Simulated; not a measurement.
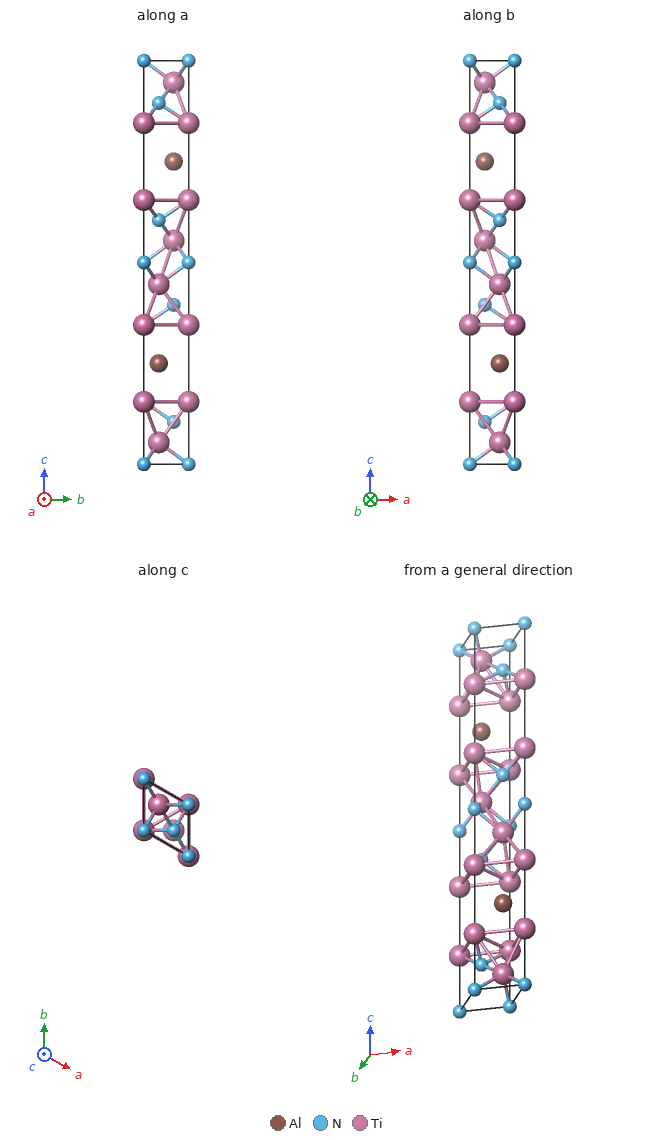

This ball-and-stick model is shown along the a axis, along the b axis, along the c axis and from a general direction. The box is the conventional unit cell; atoms on or close to its faces, edges and corners are drawn wherever they repeat.

Edges and angles: a = 3.007 Å, b = 3.007 Å, c = 23.525 Å, α = 90.00°, β = 90.00°, γ = 120.00°.

Q: What is the chemical formula?

A: Ti4AlN3. The cell holds 8 Ti, 2 Al, 6 N, counting shared atoms by their share.

Q: Identify the space group.

A: P6_3/mmc (No. 194), with Al on 2d, N on 2a, Ti on 4e, Ti on 4f and N on 4f.

Where the cell comes from: a structure as deposited in the Crystallography Open Database, scaled to 101.7 % of the listed volume. No relaxation was applied. The program was used for an electronic-structure calculation on it.

Timing: the run behind this (16 atoms in its input) took 58 s (wall time) on one thread (processor not recorded). The program was a development build.
